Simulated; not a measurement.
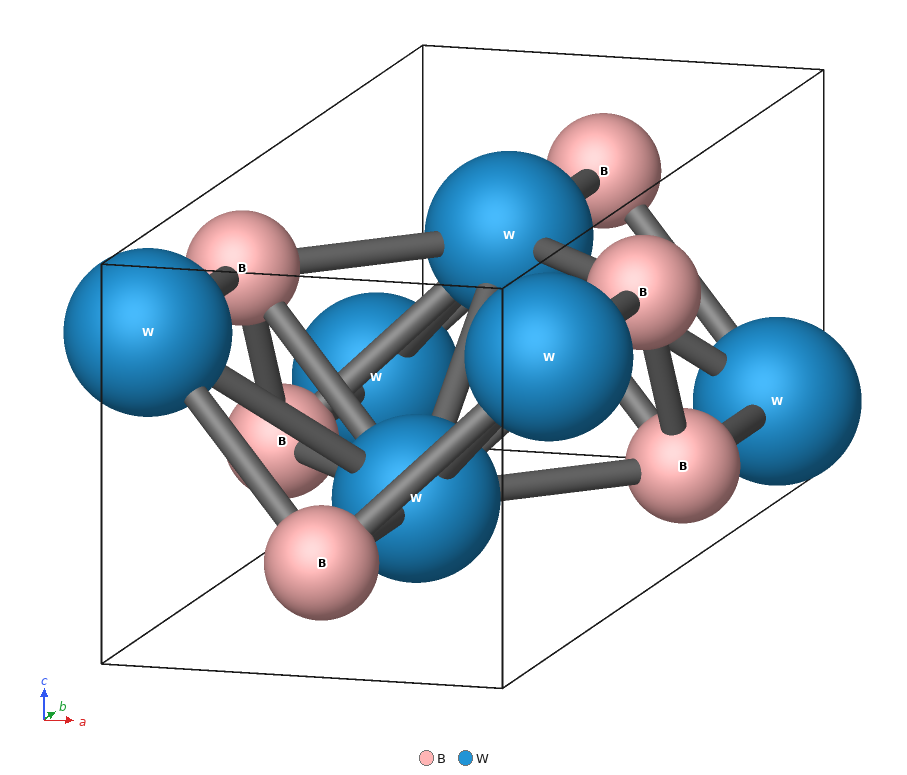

Structure drawing (ball-and-stick), viewed slightly off an axis. The parallelepiped is the conventional unit cell.

BW, space group Cmcm (No. 63), a = 3.179 Å, b = 8.509 Å, c = 3.102 Å, α = 90.00°, β = 90.00°, γ = 90.00°. The starting point was a structure listed in the Materials Project. Earlier steps of the study may have refined or changed the cell and positions. It was run through an electronic-structure code as a DFT input.

This one geometry was computed with an electronic-structure code (DFT, plane waves, PAW) at four levels of theory: r2SCAN, PBE, PBE with spin-orbit coupling and LDA.

Question: Which level gives the highest pressure at this volume, and what does that say about its equilibrium volume?

Answer: Highest: PBE (0.0 GPa) and PBE with spin-orbit coupling (-0.3 GPa), which points to the largest equilibrium volume. Lowest, with the smallest volume: LDA (-13.5 GPa). Levels within 0.5 GPa of each other can't be told apart.

Question: How does the band gap change with the level of theory?

Answer: All levels give a metal.

Question: Collect the results in a table.

Answer:
| level | cutoff (eV) | k-mesh of the run's cell | gap (eV) | pressure (GPa) |
| --- | --- | --- | --- | --- |
| r2SCAN | 500 | 14×14×14 | metal | -4.9 |
| PBE | 420 | 14×14×14 | metal | 0.0 |
| PBE with spin-orbit coupling | 420 | 14×14×14 | metal | -0.3 |
| LDA | 420 | 14×14×14 | metal | -13.5 |

Gaps are taken on the k-mesh or band path of each run.

Wall times with 4 atoms in the input: PBE single point, 2 min; LDA single point, 2 min; r2SCAN single point, 3.3 min; PBE single point with spin-orbit coupling, 4.1 min. They ran on one thread of Arm Neoverse V2. Launch command: `dft run input.yaml --threads 1 --pin off --max-ram 2560MiB --backend cpu --events-out ev --progress --plain --runs-dir out`. This isn't a like-for-like benchmark. The hosts were shared, so the times are rough. The program was a development build.
